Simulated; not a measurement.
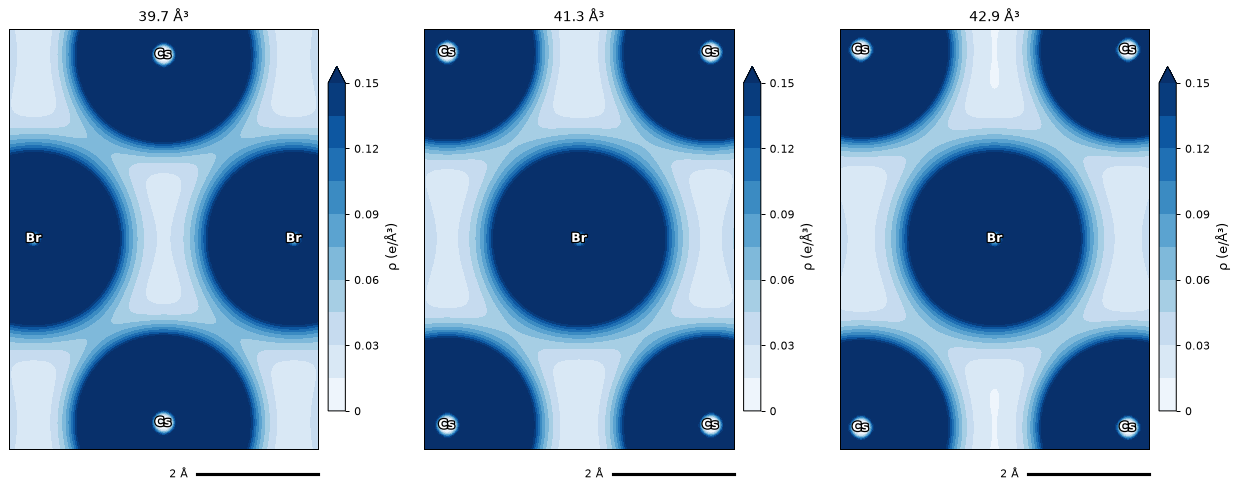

CsBr. The valence charge density (pseudo) of cells scaled evenly to different volumes (given per atom above each panel), on the (101̄) plane of each (indices in the axes of the cell below), at one length scale and on one colour scale.

A structure from a database of computed crystals, not necessarily the ambient phase.

Method: Kohn-Sham DFT of a periodic cell, LDA, built-in PAW.

The largest cell:

```
Cs Br
1.0
     4.41046    0.00000    0.00000
     0.00000    4.41046    0.00000
     0.00000    0.00000    4.41046
Cs Br
1 1
Direct
  0.00000 0.00000 0.00000
  0.50000 0.50000 0.50000
```

| volume (Å³/atom) | Cs–Br contact in the plane (Å) | ρ at its midpoint (e/Å³) | pressure (GPa) | gap on the mesh (eV) | 
| --- | --- | --- | --- | --- |
| 39.66 | 3.721 | 0.064 | −1.8 | 4.11 | 
| 41.28 | 3.771 | 0.058 | −2.2 | 3.95 | 
| 42.09 | 3.795 | ? | ? | ? | 
| 42.90 | 3.820 | 0.053 | −2.4 | 3.81 | 

### Estimate the missing row, and compare with the calculation.

Over the known rows ln ρ falls by 1.91 per Å of Cs–Br distance (a least-squares line), which gives 0.056 e/Å³ at 3.795 Å; the calculation gives 0.056 e/Å³. For the pressure, a straight line in volume between the neighbouring rows gives −2.3 GPa; the calculation gives −2.3. For the gap on the mesh, a straight line in volume between the neighbouring rows gives 3.88 eV; the calculation gives 3.88.

Timing: 4 timed runs behind this (LDA single point; inputs of 2 atoms) took 2.1 to 2.2 s of wall time each, on 2 threads of Intel Xeon at 2.5 GHz (Skylake/Cascade Lake). Launch command: `dft run input.yaml --threads 2 --pin off --max-ram 5632MiB --backend cpu --events-out ev --progress --plain --runs-dir out`. The hosts were shared with other jobs. The program was a development build.
